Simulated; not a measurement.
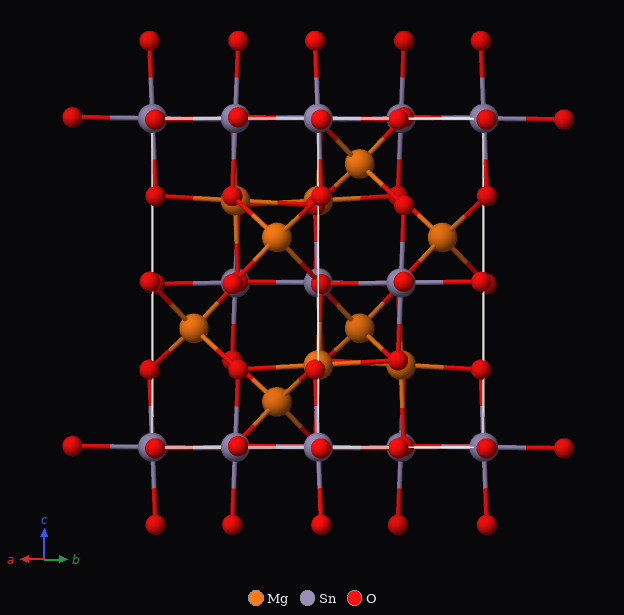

A ball-and-stick rendering, viewed along [110]. The lines enclose the conventional unit cell; boundary atoms appear with their images. Some neighbours outside the box are added.

Cell parameters: a = 6.044 Å, b = 6.223 Å, c = 8.605 Å, α = 90.00°, β = 90.00°, γ = 90.00°.

The composition is Mg2SnO4.

Q: What lattice type does the structure have?

A: Body-centred orthorhombic.

Q: Give the coordination environment of Sn.

A: Six O in an octahedral arrangement at about 2.0 to 2.1 Å.

Q: How do the bonded atoms link up through the crystal?

A: The bonds build a three-dimensional framework.

The cell started as a structure listed in the Materials Project. Earlier steps of the study may have refined or changed the cell and positions. An electronic-structure calculation with the program was run on it.

At this level of theory the cell isn't at rest (compressed, at 5 GPa), so its distances can differ from those at equilibrium, the more so the softer the solid.

The PBE single point behind this (14 atoms in its input) took 7.8 s on one thread of Intel Xeon Platinum 8488C (Sapphire Rapids), with a peak memory of 0.62 GiB. The host was shared, so the time is rough. The program was a development build.
